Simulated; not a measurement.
# BP (F-43m): convergence with smearing width

Aim: find how far smearing width must go before the results for BP settle, at PBE. This setting moves, with any that are tied to it; all else stays.

Program: an electronic-structure code. These are calculated values, not measurements. Logs are shortened: lines on timing, memory, paths and dates and some standing lists are left out, and cuts for length are marked.

### 1 Starting point

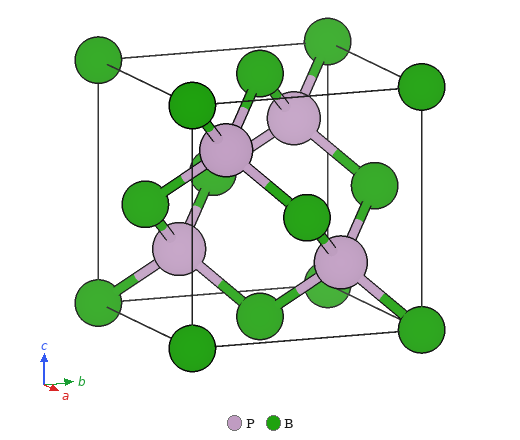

The structure, seen slightly off an axis (phosphorus pink, boron green).

### 2 With smearing width 0.3 eV

The input, input.yaml:

```yaml
crystal:
  lattice:
    - [0.0, 2.269, 2.269]
    - [2.269, 0.0, 2.269]
    - [2.269, 2.269, 0.0]
  atoms:
    - { symbol: P, position: [0.75, 0.75, 0.75] }
    - { symbol: B, position: [0.0, 0.0, 0.0] }
hamiltonian:
  xc: pbe
  pseudopotentials: { kind: paw, level: accurate }
kpoints:
  mp_grid: { grid: [8, 8, 8] }
scf:
  occupations: { method: fermi_dirac, width: 0.3 }
output:
  forces: true
  stress: true
  eigenvalues: true
```

Potentials or basis: built-in PAW earlier set.

Launch:

```console
dft run input.yaml --threads 2 --pin off --max-ram 5632MiB --backend cpu --events-out ev --progress --plain --runs-dir out
```

Log:

```text
Warning: RAYON_NUM_THREADS=2 ignored (pool sized by the plan → 2); use --threads N
band count auto-derived: 9 (N_el = 8.0; filled up to band 4; 8 by the electrons, moments and atoms)
Engine: dft, x86_64-unknown-linux-gnu
Pseudopotentials: kind: paw, level: accurate
Pseudopotential: P, paw, valence charge 5, recommended cutoff 510 eV (normal), P.paw#accurate
Pseudopotential: B, paw, valence charge 3, recommended cutoff 760 eV (high), B.paw
Functional definition: PBE
  parameter kappa = 0.804
  parameter beta = 0.06672455060314922
  exchange = pbe_x(kappa = kappa, mu = beta*pi^2/3)
  correlation = pbe_c(beta = beta)
Crystal: 2 atoms, lattice volume = 23.363 Å³
Basis set: ecut = 760 eV, 1139 PW (Γ), exchange–correlation on 60×60×60 points (8 copies of the dense FFT grid, shifted against one another)
Bands: 9, of which v1, the nominal top of the filled ones, is band 4 counted from 1 (3 counted from 0)
Symmetry: 24 space group operations
Space group: F-43m (ITA 216), of the structure as read, at distance tolerance 2.9e-5 Å
k-points: 29 of 512 (time reversal used)
Non-local potential: P, projectors of the file, l = 0: 3, l = 1: 3, l = 2: 2, l = 3: 1
Non-local potential: B, projectors of the file, l = 0: 3, l = 1: 2
PAW form: soft (Blöchl's): semilocal exchange-correlation on the pseudo side does not see the compensation charge
PAW one-centre angular grid: P, 194 points (default); XC on 64 Gauss nodes
PAW one-centre angular grid: B, 110 points (default); XC on 64 Gauss nodes
Initial density: superposition of atomic densities (chi_scale 0.1, normalization cell, long waves kept (reshape's long-wave potential 0.00 eV rms))
Initial wavefunctions: pseudopotential atomic-orbital guess
Functional: x = pbe(κ = 0.804, μ = 0.2195149727645171), c = pbe(β = 0.06672455060314922)
SCF iter   1: F=—  HF=-913.143400 eV  |F-HF|=—  |Δ(HF+E_count)|=         —  Δρ=9.20e-2  dr2=2.22e0  ethr=3.10e-3  ⟨swp⟩=5.2  Hψ=1998  notcnv=0
preconditioner: auto → none  [insulator: Δε(μ)=1.961 eV  Ē_g=14.030 eV  σ=0.300 eV  W_gap=0.93  n_scr=0 (ndim 8)  ℏωp=21.7 eV  f_vac=0.000  D(μ)=0.02/eV (n_scr^D=0)  ε∞_Penn≈3.4]
SCF iter   2: F=—  HF=-912.467907 eV  |F-HF|=—  |Δ(HF+E_count)|=   6.75e-1  Δρ=3.01e-2  dr2=1.59e-1  ethr=3.10e-3  ⟨swp⟩=2.2  Hψ=731  notcnv=0
SCF iter   3: F=—  HF=-912.431758 eV  |F-HF|=—  |Δ(HF+E_count)|=   3.61e-2  Δρ=1.20e-2  dr2=2.14e-2  ethr=1.99e-3  ⟨swp⟩=2.0  Hψ=350  notcnv=0
SCF iter   4: F=—  HF=-912.429059 eV  |F-HF|=—  |Δ(HF+E_count)|=   2.70e-3  Δρ=1.44e-3  dr2=2.21e-4  ethr=2.67e-4  ⟨swp⟩=1.4  Hψ=298  notcnv=0
SCF iter   5: F=—  HF=-912.429155 eV  |F-HF|=—  |Δ(HF+E_count)|=   9.54e-5  Δρ=1.34e-4  dr2=2.45e-6  ethr=2.77e-6  ⟨swp⟩=2.4  Hψ=394  notcnv=0
SCF iter   6: F=—  HF=-912.429151 eV  |F-HF|=—  |Δ(HF+E_count)|=   4.12e-6  Δρ=1.24e-5  dr2=5.06e-8  ethr=1.25e-9  ⟨swp⟩=7.2  Hψ=1593  notcnv=0
SCF iter   7: F=-912.429151 eV  HF=-912.429151 eV  |F-HF|=1.02e-10  |Δ(HF+E_count)|=   2.84e-9  Δρ=1.46e-6  dr2=5.06e-10  ethr=6.32e-10  ⟨swp⟩=2.2  Hψ=892  notcnv=0
SCF 1 converged in 7 iterations: F = -912.429151 eV  dr2 = 5.06e-10
SCF converged after 7 iterations
Free energy (F): -912.429151 eV
Harris-Foulkes:  -912.429151 eV  (|F-HF|=1.02e-10)
Internal energy: -912.411611 eV  (E = F + TS)
E sigma→0 (E₀):  -912.420381 eV
Entropy (-TS):   -0.017540 eV (-8.770 meV/atom)
Fermi energy:    9.808655 eV
--- Per-component energies (eV) ---
  E_band       = 22.065102
  E_kinetic    = 123.515931
  E_local      = -70.486174  (includes V_loc(G=0)·N_el)
  E_nonlocal   = 45.928883
  E_hartree    = 17.101492
  E_xc         = -151.896254
  E_vxc        = -102.486247  (∫ρ·V_xc dr)
  E_paw        = -591.083179  (= ΣΔE_a, less E_core_relax)
  E_vpaw       = -8.610160  (= ΣTr[D̂ρ^β], less what the cores' own moments, if any, meet on the grid)
  E_core_relax = -0.000794  (the energy of the cores' relaxation)
  E_aug_tail   = 0.000002  (compensation charges beyond the density's cutoff)
  E_ewald      = -285.491518
  E_smearing   = -0.017540  (= −TS)
  E_closure    = -0.000000  (closes the sum)
  Σ components = -912.429151   (vs F -912.429151, Δ=0.00e0)
--- Forces (eV/Å), atoms counted from 1 ---
  atom   1  P      0.00000000     0.00000000    -0.00000000
  atom   2  B     -0.00000000    -0.00000000    -0.00000000
  max |Σ_I F_I| component: 3.33e-16 eV/Å
--- Stress (GPa, compression-positive) ---
        1.060040      -0.000000      -0.000000
       -0.000000       1.060040       0.000000
       -0.000000       0.000000       1.060040
  P = ⅓ Tr σ = 1.0600 GPa (10.600 kbar)
--- Band table (eV; the first three rows and the last of 29) ---
  k-point 0: bands = ["-6.2102", "9.2463", "9.2463", "9.2463", "12.6548", "12.6548", "12.6548", "16.6250", "20.7695"]
  k-point 1: bands = ["-5.9292", "7.3951", "8.8194", "8.8194", "13.1841", "13.2445", "13.2445", "17.4133", "20.3938"]
  k-point 2: bands = ["-5.1048", "4.4048", "8.1314", "8.1314", "13.2486", "14.0117", "14.0117", "18.8615", "20.1469"]
  k-point 28: bands = ["-1.0830", "1.1924", "3.5780", "3.7818", "14.5764", "16.0093", "16.4876", "16.6965", "22.0137"]
```

Wall time 2.2 s (2 threads of Intel Xeon at 2.50GHz (Skylake/Cascade Lake), shared host); peak memory 0.32 GiB.

What came out:

```yaml
Free_energy: -912.4292 eV
Pressure: 1.1 GPa
Band_gap_on_the_k_mesh: 1.28 eV, indirect (least direct gap 3.41 eV)
```

### 3 With smearing width 0.2 eV

input.yaml: that of step 2 with these lines changed.

```diff
@@ -14,3 +14,3 @@
 scf:
-  occupations: { method: fermi_dirac, width: 0.3 }
+  occupations: { method: fermi_dirac, width: 0.2 }
 output:
```

Potentials or basis: built-in PAW earlier set.

Launch:

```console
dft run input.yaml --threads 2 --pin off --max-ram 5632MiB --backend cpu --events-out ev --progress --plain --runs-dir out
```

It took 2.3 s on 2 threads of Intel Xeon at 2.50GHz (Skylake/Cascade Lake), shared host; peak memory 0.32 GiB.

What came out:

```yaml
Free_energy: -912.4257 eV
Pressure: 1.1 GPa
Band_gap_on_the_k_mesh: 1.28 eV, indirect (least direct gap 3.41 eV)
```

### 4 With smearing width 0.15 eV

input.yaml: that of step 3 with these lines changed.

```diff
@@ -14,3 +14,3 @@
 scf:
-  occupations: { method: fermi_dirac, width: 0.2 }
+  occupations: { method: fermi_dirac, width: 0.15 }
 output:
```

Launch:

```console
dft run input.yaml --threads 2 --pin off --max-ram 5632MiB --backend cpu --events-out ev --progress --plain --runs-dir out
```

It took 2.3 s on 2 threads of Intel Xeon at 2.50GHz (Skylake/Cascade Lake), shared host; peak memory 0.32 GiB.

What came out:

| Quantity | Value |
| --- | --- |
| Free energy | -912.4253 eV |
| Pressure | 1.1 GPa |
| Band gap on the k mesh | 1.28 eV, indirect (least direct gap 3.41 eV) |

### 5 With smearing width 0.1 eV

input.yaml: that of step 4 with these lines changed.

```diff
@@ -14,3 +14,3 @@
 scf:
-  occupations: { method: fermi_dirac, width: 0.15 }
+  occupations: { method: fermi_dirac, width: 0.1 }
 output:
```

Launch:

```console
dft run input.yaml --threads 2 --pin off --max-ram 5632MiB --backend cpu --events-out ev --progress --plain --runs-dir out
```

Run time: 2.3 s. Hardware: 2 threads of Intel Xeon at 2.50GHz (Skylake/Cascade Lake), shared host; peak memory 0.32 GiB.

Results:

| Quantity | Value |
| --- | --- |
| Free energy | -912.4252 eV |
| Pressure | 1.1 GPa |
| Band gap on the k mesh | 1.28 eV, indirect (least direct gap 3.41 eV) |

### 6 With smearing width 0.05 eV

input.yaml: that of step 5 with these lines changed.

```diff
@@ -14,3 +14,3 @@
 scf:
-  occupations: { method: fermi_dirac, width: 0.1 }
+  occupations: { method: fermi_dirac, width: 0.05 }
 output:
```

Potentials or basis: built-in PAW earlier set.

Launch:

```console
dft run input.yaml --threads 2 --pin off --max-ram 5632MiB --backend cpu --events-out ev --progress --plain --runs-dir out
```

Run time: 2.4 s. Hardware: 2 threads of Intel Xeon at 2.50GHz (Skylake/Cascade Lake), shared host; peak memory 0.32 GiB.

The run converged. Its results:

| Property | Result |
| --- | --- |
| Free energy | -912.4252 eV |
| Pressure | 1.1 GPa |
| Band gap on the k mesh | 1.28 eV, indirect (least direct gap 3.41 eV) |

### 7 With smearing width 0.025 eV

input.yaml: that of step 6 with these lines changed.

```diff
@@ -14,3 +14,3 @@
 scf:
-  occupations: { method: fermi_dirac, width: 0.05 }
+  occupations: { method: fermi_dirac, width: 0.025 }
 output:
```

Launch:

```console
dft run input.yaml --threads 2 --pin off --max-ram 5632MiB --backend cpu --events-out ev --progress --plain --runs-dir out
```

It took 2.4 s on 2 threads of Intel Xeon at 2.50GHz (Skylake/Cascade Lake), shared host; peak memory 0.32 GiB.

It converged, with:

```yaml
Free_energy: -912.4252 eV
Pressure: 1.1 GPa
Band_gap_on_the_k_mesh: 1.28 eV, indirect (least direct gap 3.41 eV)
```

### 8 With smearing width 0.01 eV

input.yaml: that of step 7 with these lines changed.

```diff
@@ -14,3 +14,3 @@
 scf:
-  occupations: { method: fermi_dirac, width: 0.025 }
+  occupations: { method: fermi_dirac, width: 0.01 }
 output:
```

Launch:

```console
dft run input.yaml --threads 2 --pin off --max-ram 5632MiB --backend cpu --events-out ev --progress --plain --runs-dir out
```

Wall time 2.4 s (2 threads of Intel Xeon at 2.50GHz (Skylake/Cascade Lake), shared host); peak memory 0.32 GiB.

It converged, with:

```
Free energy            : -912.4252 eV
Pressure               : 1.1 GPa
Band gap on the k mesh : 1.28 eV, indirect (least direct gap 3.41 eV)
```

### 9 With smearing width 0.005 eV

input.yaml: that of step 8 with these lines changed.

```diff
@@ -14,3 +14,3 @@
 scf:
-  occupations: { method: fermi_dirac, width: 0.01 }
+  occupations: { method: fermi_dirac, width: 0.005 }
 output:
```

Potentials or basis: built-in PAW earlier set.

Launch:

```console
dft run input.yaml --threads 2 --pin off --max-ram 5632MiB --backend cpu --events-out ev --progress --plain --runs-dir out
```

It took 2.3 s on 2 threads of Intel Xeon at 2.50GHz (Skylake/Cascade Lake), shared host; peak memory 0.32 GiB.

It converged, with:

```yaml
Free_energy: -912.4252 eV
Pressure: 1.1 GPa
Band_gap_on_the_k_mesh: 1.28 eV, indirect (least direct gap 3.41 eV)
```

### 10 Summary

```csv
smearing width,"energy less the tightest run, at zero smearing (meV/atom)",SCF cycles,CPU time (s),peak memory (GiB)
0.3 eV,2.40,7,3.6,0.32
0.2 eV,0.46,7,3.6,0.32
0.15 eV,0.11,7,3.7,0.32
0.1 eV,0.01,7,3.7,0.32
0.05 eV,0.00,7,3.8,0.32
0.025 eV,0.00,7,3.7,0.32
0.01 eV,0.00,7,3.8,0.32
0.005 eV,0.00,7,3.7,0.32
```

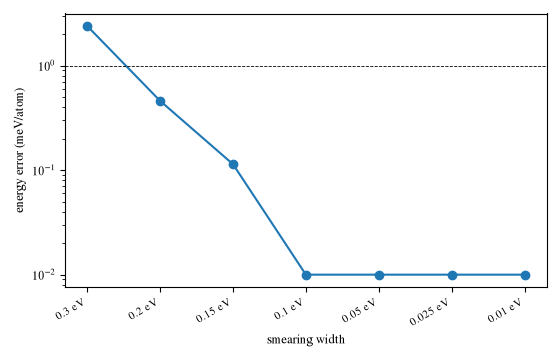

Size of the energy error against the tightest run, which is left out; errors under 0.01 meV/atom are drawn at 0.01, and the dashed line marks 1 meV/atom.

Against the tightest run, the energy stays within 1 meV/atom from 0.2 eV on. The tightest run that finished is the yardstick and may itself not be fully converged.
